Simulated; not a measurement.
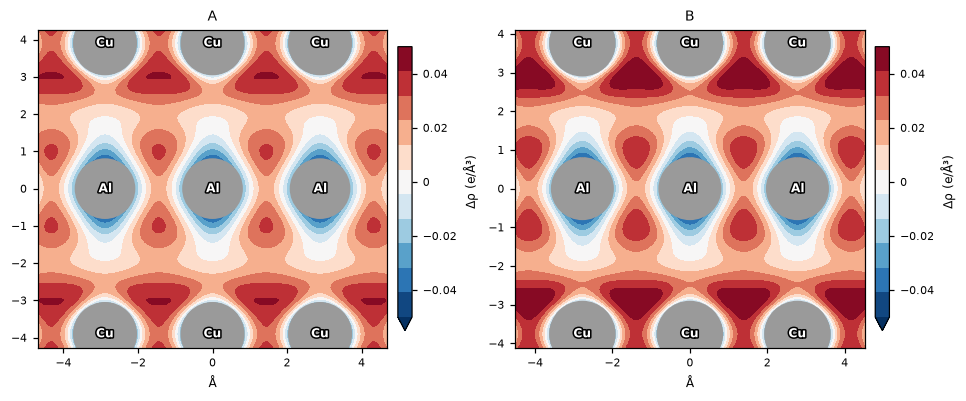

Al3Cu: deformation density on the (010) plane of the conventional cell at two volumes, with the same fractional coordinates and one colour scale. Grey discs cover the cores.

Space group P4/mmm. The cell comes from a database of computed structures, not from a measurement.

These are results of DFT PBE, scalar-relativistic, plane waves, PAW, not measurements.

How do the two volumes compare, and how does the bonding charge respond?

Answer. A is the larger cell: A has 112 % of the volume of B.
- From B to A, Cu–Cu goes from 2.78 to 2.89 Å, and Δρ at its midpoint from +0.04 to +0.03 e/Å³.
- The pressure is 4.0 GPa in B and −6.1 GPa in A.
- The rearranged charge is 0.18 e an atom in B and 0.18 e in A.

Run times: 13 s (base cell) and 11 s (scaled cell), on 2 threads of Intel(R) Xeon(R) 6975P-C (Granite Rapids), with other jobs on the host.
